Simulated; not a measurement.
## Geometry relaxation of NbN (part 1 of 2)

NbN (Fm-3m, 2 atoms in the cell), computed with DFT, PBE, plane waves, PAW, Ueff = 8 eV on Nb d, no spin polarisation.

The structure derives from an entry of the Crystallography Open Database. Figures and captions count atoms from 1; the log counts them from 0 in places.

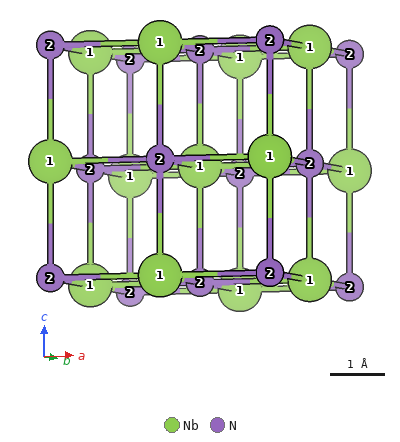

Fig. 1: The structure as given in the input (ball-and-stick view of the cell 4 times as large as that of the calculation, set on its symmetry axes, seen at an oblique angle; atoms are numbered from 1 in the order of the input). An atom can appear more than once, as a periodic image. Near neighbours in the periodic cell (some may lie outside the picture): Nb has 6 N at 2.19 Å; N has 6 Nb at 2.19 Å.

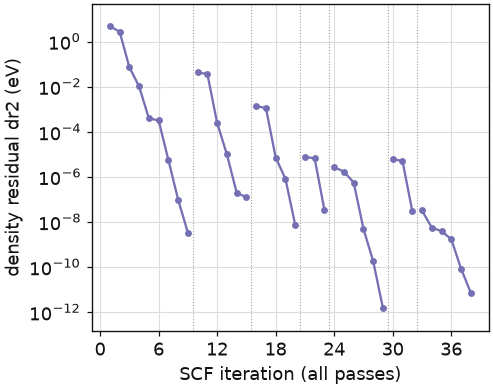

Fig. 2: Convergence of the self-consistent field: density residual dr2 against the SCF iteration. The dotted lines part the SCF passes of the relaxation: geometry steps, rejected trials and re-solves on a re-selected basis. The 7 passes take 3 to 9 iterations each, 38 in all.

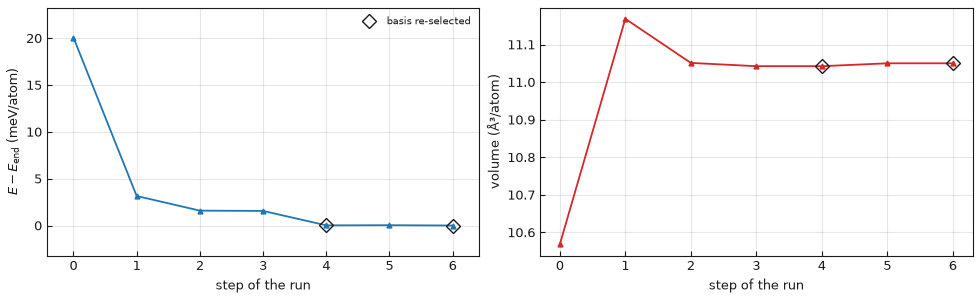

Fig. 3: Progress of the relaxation, step by step (the first geometry is step 0 here and step 1 in the log).

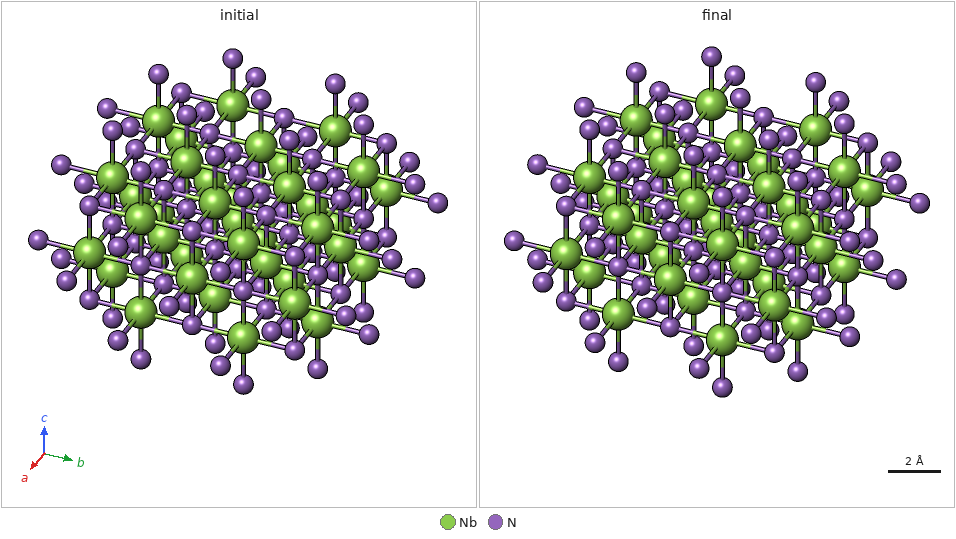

Fig. 4: Before (left) and after (right) the relaxation, at one scale (ball-and-stick view of the cell 4 times as large as that of the calculation, set on its symmetry axes, repeated 2 × 2 × 1, with bonded neighbours outside it, seen at an oblique angle). The atoms keep their places relative to the cell (all moves are under 0.005 Å). The drawn cell changes as follows: a = b = c 4.389 → 4.455 Å (+1.5 %); the volume changes by +4.6 %. Among the contacts that change: Nb1–N2 2.195 → 2.227 Å. The space group stays Fm-3m (No. 225). Over 4 geometry steps the energy falls by 20.0 meV per atom. All forces vanish by symmetry, so only the cell relaxes. The pressure goes from 13.88 to 0.00 GPa. The energy change given includes the shifts at the re-selections in mid-walk, which come without any move. A last SCF at the same geometry on a re-selected plane-wave basis shifts the energy by next to nothing (0.0 meV per atom). (Atoms are counted from 1 in the order of the input.)

The input that produced these results follows, with the program's output.

The input
```yaml
crystal:
  lattice:
    - [0.0, 2.1945, 2.1945]
    - [2.1945, 0.0, 2.1945]
    - [2.1945, 2.1945, 0.0]
  atoms:
    - { symbol: Nb, position: [0.5, 0.5, 0.5] }
    - { symbol: "N", position: [0.0, 0.0, 0.0] }
basis:
  ecutwfc: 420
kpoints:
  mp_grid: { grid: [16, 16, 16] }
hamiltonian:
  xc: pbe
  hubbard: { sites: [{ species: Nb, l: d, u_eff: 8.0 }], double_counting: fll }
scf:
  occupations: { method: gaussian, width: 0.1 }
  mixing: { preconditioner: none }
output:
  forces: true
  eigenvalues: true
  stress: true
relax:
  adjacent_minimum: "off"
  f_tol: 0.005
  max_steps: 80
  cell: { stress_tol: 0.05 }
```

Launch command:
```bash
dft run input.yaml --threads 4 --pin off --max-ram 11264MiB --backend cpu --events-out ev --progress --plain --runs-dir out
```

Output
```
Nb: projections on atomic orbitals take those of the free atom [Ar 3d10] 4s2 4p6 4d4 5s1, of charge +0.00 (hamiltonian.pseudopotentials.projection_atoms); the dataset's partial waves leave at most 4.9e-6 of an orbital's norm unspanned inside its sphere
N: projections on atomic orbitals take those of the free atom [He] 2s2 2p3, of charge +0.00 (hamiltonian.pseudopotentials.projection_atoms); the dataset's partial waves leave at most 9.3e-9 of an orbital's norm unspanned inside its sphere
Engine: dft, x86_64-unknown-linux-gnu
Pseudopotentials: kind: paw
Pseudopotential: Nb, paw, valence charge 13, recommended cutoff 420 eV (normal), Nb.paw
Pseudopotential: N, paw, valence charge 5, recommended cutoff 420 eV (normal), N.paw
Functional definition: PBE
  parameter kappa = 0.804
  parameter beta = 0.06672455060314922
  exchange = pbe_x(kappa = kappa, mu = beta*pi^2/3)
  correlation = pbe_c(beta = beta)
Crystal: 2 atoms, lattice volume = 21.137 Å³
Basis set: ecut = 420 eV, 411 PW (Γ), exchange–correlation on 48×48×48 points (8 copies of the dense FFT grid, shifted against one another)
Bands: 13, of which v1, the nominal top of the filled ones, is band 9 counted from 1 (8 counted from 0)
Symmetry: 48 space group operations
Space group: Fm-3m (ITA 225), of the structure as read, at distance tolerance 2.8e-5 Å
k-points: 145 of 4096
Non-local potential: Nb, projectors of the file, l = 0: 3, l = 1: 2, l = 2: 2, l = 3: 1
Non-local potential: N, projectors of the file, l = 0: 2, l = 1: 2, l = 2: 1
PAW form: soft (Blöchl's): semilocal exchange-correlation on the pseudo side does not see the compensation charge
PAW one-centre angular grid: Nb, 590 points (default); XC on 64 Gauss nodes
PAW one-centre angular grid: N, 110 points (default); XC on 64 Gauss nodes
Initial density: superposition of atomic densities (chi_scale 0.1, normalization cell, long waves kept (reshape's long-wave potential 0.00 eV rms))
Initial wavefunctions: pseudopotential atomic-orbital guess
Functional: x = pbe(κ = 0.804, μ = 0.2195149727645171), c = pbe(β = 0.06672455060314922)
SCF iter   1: F=—  HF=-4929.912111 eV  |F-HF|=—  |Δ(HF+E_count)|=         —  Δρ=1.30e-1  dr2=4.72e0  ethr=3.10e-3  ⟨swp⟩=5.0  Hψ=9275  notcnv=0
SCF iter   2: F=—  HF=-4929.441581 eV  |F-HF|=—  |Δ(HF+E_count)|=   4.71e-1  Δρ=1.19e-1  dr2=2.76e0  ethr=3.10e-3  ⟨swp⟩=3.0  Hψ=5201  notcnv=0  defer=10
SCF iter   3: F=—  HF=-4928.853169 eV  |F-HF|=—  |Δ(HF+E_count)|=   5.88e-1  Δρ=2.59e-2  dr2=7.36e-2  ethr=3.10e-3  ⟨swp⟩=2.3  Hψ=4201  notcnv=0  defer=10
SCF iter   4: F=—  HF=-4928.897079 eV  |F-HF|=—  |Δ(HF+E_count)|=   4.39e-2  Δρ=6.07e-3  dr2=1.02e-2  ethr=4.09e-4  ⟨swp⟩=2.6  Hψ=3598  notcnv=0  defer=10
SCF iter   5: F=—  HF=-4928.896357 eV  |F-HF|=—  |Δ(HF+E_count)|=   7.21e-4  Δρ=1.49e-3  dr2=3.93e-4  ethr=5.66e-5  ⟨swp⟩=1.6  Hψ=3074  notcnv=0  defer=9
SCF iter   6: F=—  HF=-4928.896713 eV  |F-HF|=—  |Δ(HF+E_count)|=   3.56e-4  Δρ=1.14e-3  dr2=3.20e-4  ethr=2.19e-6  ⟨swp⟩=2.0  Hψ=3142  notcnv=0  defer=9
SCF iter   7: F=—  HF=-4928.896669 eV  |F-HF|=—  |Δ(HF+E_count)|=   4.44e-5  Δρ=1.38e-4  dr2=5.66e-6  ethr=1.78e-6  ⟨swp⟩=2.7  Hψ=3030  notcnv=0  defer=9
SCF iter   8: F=—  HF=-4928.896668 eV  |F-HF|=—  |Δ(HF+E_count)|=   1.18e-6  Δρ=2.00e-5  dr2=9.89e-8  ethr=5.56e-10  ⟨swp⟩=4.0  Hψ=9183  notcnv=0
SCF iter   9: F=-4928.896668 eV  HF=-4928.896668 eV  |F-HF|=2.35e-9  |Δ(HF+E_count)|=   1.79e-8  Δρ=3.34e-6  dr2=3.31e-9  ethr=5.50e-10  ⟨swp⟩=2.3  Hψ=6362  notcnv=0
SCF 1 converged in 9 iterations: F = -4928.896668 eV  dr2 = 3.31e-9
  greatest PAW one-centre occupation: 0.998 electrons in one spin orbital (limit 2), on the Nb atom at site 0 (counted from 0), in its partial waves of l = 0
relax step   1: F+E_penalty+E_count = -4928.89666750 eV  Δ(F+E_penalty+E_count) = +0.000e0 eV  max|allowed force component| = 1.492e-29 eV/Å  Δτ_max = 0.0000 Å  P = +13.882 GPa  Ω = 21.137 Å³  (9 SCF iters, dr2 threshold 1.00e-7 eV, accepted)
Crystal: 2 atoms, lattice volume = 22.337 Å³
Initial density: handed on by an earlier stage of this run
Initial wavefunctions: those handed on with the density
iter 1 solved again at ethr=2.35e-4 eV; its pass at ethr=3.10e-3 eV (dr2=4.22e-2 eV) is discarded
SCF iter   1: F=—  HF=-4928.938862 eV  |F-HF|=—  |Δ(HF+E_count)|=         —  Δρ=1.31e-2  dr2=4.27e-2  ethr=2.35e-4  ⟨swp⟩=1.0  Hψ=12199  notcnv=0
SCF iter   2: F=—  HF=-4928.937771 eV  |F-HF|=—  |Δ(HF+E_count)|=   1.09e-3  Δρ=1.21e-2  dr2=3.63e-2  ethr=2.35e-4  ⟨swp⟩=2.0  Hψ=3190  notcnv=0
SCF iter   3: F=—  HF=-4928.929990 eV  |F-HF|=—  |Δ(HF+E_count)|=   7.78e-3  Δρ=1.49e-3  dr2=2.47e-4  ethr=2.01e-4  ⟨swp⟩=1.9  Hψ=3039  notcnv=0
SCF iter   4: F=—  HF=-4928.930476 eV  |F-HF|=—  |Δ(HF+E_count)|=   4.86e-4  Δρ=2.56e-4  dr2=9.92e-6  ethr=1.37e-6  ⟨swp⟩=2.1  Hψ=3451  notcnv=0
SCF iter   5: F=—  HF=-4928.930495 eV  |F-HF|=—  |Δ(HF+E_count)|=   1.88e-5  Δρ=4.53e-5  dr2=2.01e-7  ethr=5.51e-8  ⟨swp⟩=2.0  Hψ=2587  notcnv=0
SCF iter   6: F=-4928.930495 eV  HF=-4928.930495 eV  |F-HF|=9.50e-8  |Δ(HF+E_count)|=   5.62e-7  Δρ=2.05e-5  dr2=1.23e-7  ethr=1.11e-9  ⟨swp⟩=5.0  Hψ=8217  notcnv=0
SCF 2 converged in 6 iterations: F = -4928.930495 eV  dr2 = 1.23e-7
relax step   2: F+E_penalty+E_count = -4928.93049538 eV  Δ(F+E_penalty+E_count) = -3.383e-2 eV  max|allowed force component| = 4.838e-29 eV/Å  Δτ_max = 0.0000 Å  P = -3.197 GPa  Ω = 22.337 Å³  energy of the carried Pulay correction = -3.133e-3 eV  (6 SCF iters, dr2 threshold 2.00e-7 eV, accepted)
Crystal: 2 atoms, lattice volume = 22.102 Å³
iter 1 solved again at ethr=8.11e-6 eV; its pass at ethr=3.10e-3 eV (dr2=1.46e-3 eV) is discarded
SCF iter   1: F=—  HF=-4928.933896 eV  |F-HF|=—  |Δ(HF+E_count)|=         —  Δρ=2.37e-3  dr2=1.37e-3  ethr=8.11e-6  ⟨swp⟩=1.0  Hψ=10413  notcnv=0
SCF iter   2: F=—  HF=-4928.933850 eV  |F-HF|=—  |Δ(HF+E_count)|=   4.59e-5  Δρ=2.17e-3  dr2=1.14e-3  ethr=7.62e-6  ⟨swp⟩=2.0  Hψ=2625  notcnv=0
SCF iter   3: F=—  HF=-4928.933609 eV  |F-HF|=—  |Δ(HF+E_count)|=   2.41e-4  Δρ=2.70e-4  dr2=7.24e-6  ethr=6.36e-6  ⟨swp⟩=2.1  Hψ=2454  notcnv=0
SCF iter   4: F=—  HF=-4928.933627 eV  |F-HF|=—  |Δ(HF+E_count)|=   1.79e-5  Δρ=6.33e-5  dr2=8.23e-7  ethr=4.02e-8  ⟨swp⟩=2.2  Hψ=3041  notcnv=0
SCF iter   5: F=-4928.933627 eV  HF=-4928.933627 eV  |F-HF|=1.63e-8  |Δ(HF+E_count)|=   6.11e-7  Δρ=1.05e-5  dr2=7.57e-9  ethr=1.11e-9  ⟨swp⟩=5.3  Hψ=8374  notcnv=0
SCF 3 converged in 5 iterations: F = -4928.933627 eV  dr2 = 7.57e-9
relax step   3: F+E_penalty+E_count = -4928.93362734 eV  Δ(F+E_penalty+E_count) = -3.132e-3 eV  max|allowed force component| = 1.749e-29 eV/Å  Δτ_max = 0.0000 Å  P = -0.229 GPa  Ω = 22.102 Å³  energy of the carried Pulay correction = -2.534e-3 eV  (5 SCF iters, dr2 threshold 2.00e-7 eV, accepted)
Crystal: 2 atoms, lattice volume = 22.085 Å³
iter 1 solved again at ethr=4.65e-8 eV; its pass at ethr=3.10e-3 eV (dr2=8.37e-6 eV) is discarded
SCF iter   1: F=—  HF=-4928.933686 eV  |F-HF|=—  |Δ(HF+E_count)|=         —  Δρ=1.80e-4  dr2=7.86e-6  ethr=4.65e-8  ⟨swp⟩=1.0  Hψ=10120  notcnv=0
SCF iter   2: F=—  HF=-4928.933686 eV  |F-HF|=—  |Δ(HF+E_count)|=   2.30e-7  Δρ=1.64e-4  dr2=6.56e-6  ethr=4.37e-8  ⟨swp⟩=2.0  Hψ=2628  notcnv=0
SCF iter   3: F=-4928.933685 eV  HF=-4928.933685 eV  |F-HF|=1.01e-7  |Δ(HF+E_count)|=   1.38e-6  Δρ=1.81e-5  dr2=3.35e-8  ethr=7.28e-10  ⟨swp⟩=3.2  Hψ=7542  notcnv=0
SCF 4 converged in 3 iterations: F = -4928.933685 eV  dr2 = 3.35e-8
relax step   4: F+E_penalty+E_count = -4928.93368476 eV  Δ(F+E_penalty+E_count) = -5.742e-5 eV  max|allowed force component| = 7.330e-30 eV/Å  Δτ_max = 0.0000 Å  P = -0.001 GPa  Ω = 22.085 Å³  energy of the carried Pulay correction = -2.489e-3 eV  (3 SCF iters, dr2 threshold 1.31e-7 eV, accepted)
Initial wavefunctions: pseudopotential atomic-orbital guess (no wavefunctions were taken with the density)
iter 1 solved again at ethr=1.30e-7 eV; its pass at ethr=3.10e-3 eV (dr2=2.33e-5 eV) is discarded
```
